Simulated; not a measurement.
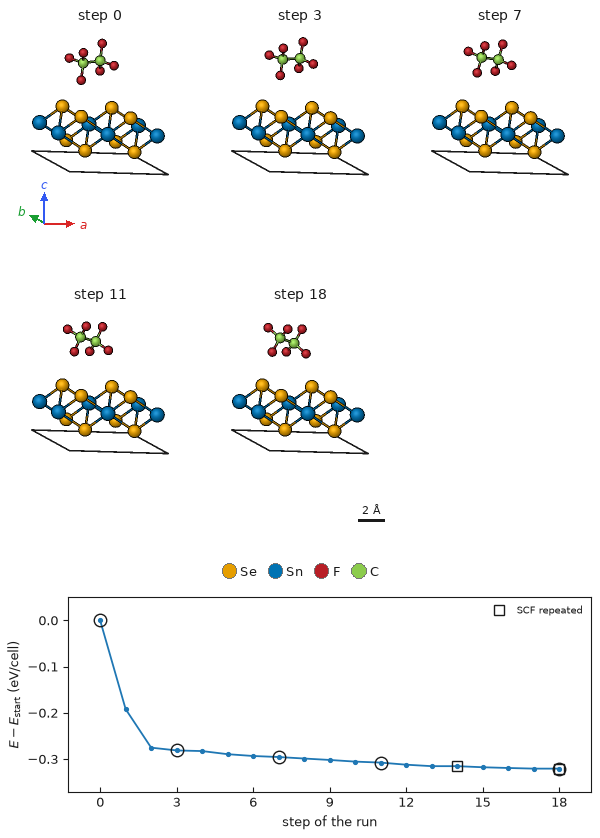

Frames of a constrained relaxation of a slab of composition Sn2CSe4F3 (cut from the P-3m1 phase), marked on the history of the run. A ball-and-stick model of the cell of the calculation, outlined in the plane, without the vacuum (origin shifted), seen slightly off an axis.

Case: 1 C2F6 a cell, flat, over a top Se site. The slab is the (0 0 1) face of SnSe2 with C2F6 on it. 4 atoms are held fixed.

The calculation used an electronic-structure code, DFT PBE+D3(BJ), scalar-relativistic, plane waves, PAW. (plane-wave cutoff 420 eV; k-point mesh 3 × 3 × 1; occupations gaussian; smearing width 0.05 eV; no spin polarisation; dipole correction; atoms relaxed in a fixed cell; force threshold 0.04 eV/Å; at most 100 steps)

Question: Describe the path.

Answer: After 16 accepted moves (18 points after the start) the energy has fallen by 0.321 eV per cell of the calculation. Largest force component: 1.7 eV/Å at the start, 0.011 eV/Å at the end. 2 steps only repeated the SCF at the same geometry. The forces were under the threshold at step 6 (counted from 0), but the run went on from there. The atom that moves furthest is an F atom (1.07 Å within the plane). By element the largest moves are F 1.07 Å, C 0.55 Å, Se 0.01 Å. Sn stays in place. The lattice vectors keep their values. Among the contacts that change: C–C 1.525 → 1.564 Å, C–F 1.383 → 1.344 Å. From step 0 to 3: an F atom moves most (0.42 Å), energy −0.281 eV per cell of the calculation. From step 3 to 7: an F atom moves most (0.38 Å), energy −14.3 meV per cell of the calculation. From step 7 to 11: an F atom moves most (0.54 Å), energy −12.0 meV per cell of the calculation. From step 11 to 18: an F atom moves most (0.33 Å), energy −13.0 meV per cell of the calculation.

```csv
step,"E − E(0), meV/atom","largest force component, eV/Å",note
0,0.00,1.7121,
1,-9.60,0.9091,
2,-13.76,0.1604,
3,-14.06,0.1550,
4,-14.13,0.2916,
5,-14.47,0.0686,
6,-14.66,0.0164,
7,-14.77,0.1770,
8,-14.94,0.0825,
9,-15.09,0.0135,
10,-15.27,0.1667,
11,-15.38,0.3130,
12,-15.60,0.1575,
13,-15.76,0.0179,
14,-15.76,0.0180,"same geometry, SCF repeated"
15,-15.88,0.2055,
16,-15.96,0.0977,
17,-16.03,0.0113,
18,-16.03,0.0109,"same geometry, SCF repeated"
```

Limits of the set-up: the periodic images lie only 7.7 Å apart, so the values are limited by the cell's size.

The PBE+D3(BJ) relaxation behind this (20 atoms in its input) needed 10 min on 4 threads of AMD EPYC 7R43 (Zen 3), with a peak memory of 3.6 GiB. Command: `dft run input.yaml --threads 4 --pin off --max-ram 10240MiB --backend cpu --events-out ev --progress --plain --runs-dir out`. The host was shared, so the time is rough. The program was a development build.
